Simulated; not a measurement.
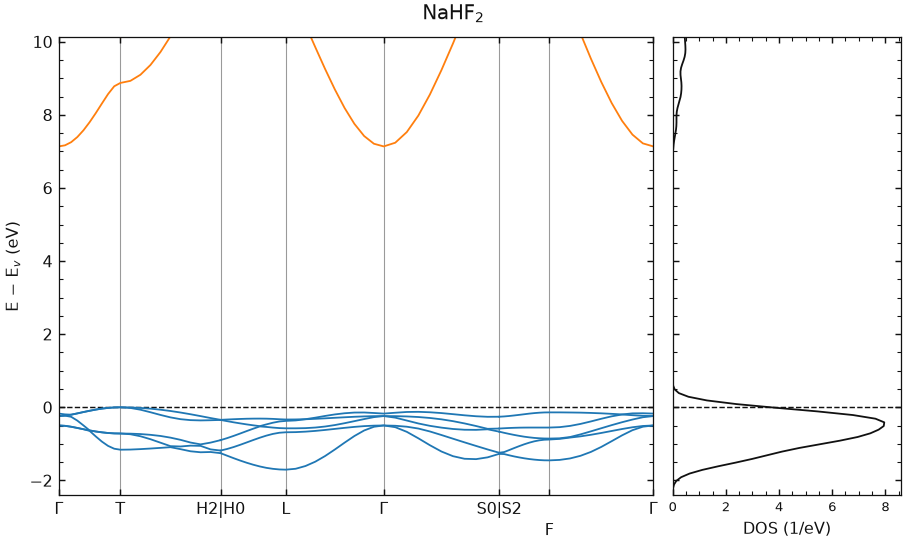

Band structure and density of states. Energies are counted from the top of the valence band. The DOS curve is built from the levels of the k mesh with Gaussians 0.55 eV wide, which also blur the band edges; ripples of that width can come from the mesh.

This input was run:

```
crystal:
  lattice:
    - [1.6977160746, 0.9801768327, 4.5692389264]
    - [-1.6977160746, 0.9801768327, 4.5692389264]
    - [0.0, -1.9603536654, 4.5692389264]
  atoms:
    - { symbol: Na, position: [0.0, 0.0, 0.0] }
    - { symbol: H, position: [0.5, 0.5, 0.5] }
    - { symbol: F, position: [0.4172389337, 0.4172389337, 0.4172389337] }
    - { symbol: F, position: [0.5827610663, 0.5827610663, 0.5827610663] }
kpoints:
  mp_grid: { grid: [8, 8, 8] }
  band_path:
    path:
      - [[0.0, 0.0, 0.0], [0.5, 0.5, 0.5], [0.8026551335234, 0.1973448664766, 0.5]]
      - [[0.5, -0.1973448664766, 0.1973448664766], [0.5, 4.222746255469e-17, -3.463206260757e-17], [0.0, 0.0, 0.0], [0.3486724332383, -0.3486724332383, 1.377405036622e-17]]
      - [[0.6513275667617, 1.195770729112e-16, 0.3486724332383], [0.5, 1.047952880907e-16, 0.5], [0.0, 0.0, 0.0]]
    npoints: 10
hamiltonian:
  xc: pbe
scf:
  occupations: { method: fermi_dirac, width: 0.02 }
  n_extra_bands: 5
output:
  forces: true
  stress: true
  eigenvalues: true
  write_density: true
  write_potential: true
  elf: true
  volumetric_format: npy
```

System: NaHF₂, space group R-3m (No. 166), 4 atoms in the primitive cell, relaxed with r2SCAN+rVV10.

Method: PBE, built-in PAW set, no spin polarisation, no spin-orbit coupling, 8×8×8 k mesh, 420 eV cutoff.

Read off the fundamental gap and say whether it is direct.

An insulator. The gap along this path is 7.14 eV and indirect, from the valence-band top at T to the conduction-band bottom at Γ; the smallest direct gap is 7.31 eV, at Γ.

What are the direct gaps at Γ and T?

The direct gaps are 7.31 eV at Γ and 8.87 eV at T.

LDA, GGA and most meta-GGA functionals understate gaps. The cell is at 4 GPa in this functional. In reduced coordinates of the cell that was run, L is (0.5, 0, 0) and F is (0.5, 0.5, 0).

Timing: the PBE band structure behind this (4 atoms in its input) took 4.1 s (wall time) on 2 threads (processor not recorded). The command was `dft run input.yaml --threads 2 --pin off --max-ram 2211MiB --backend cpu --events-out ev --progress --plain --runs-dir out`. The program was a development build.
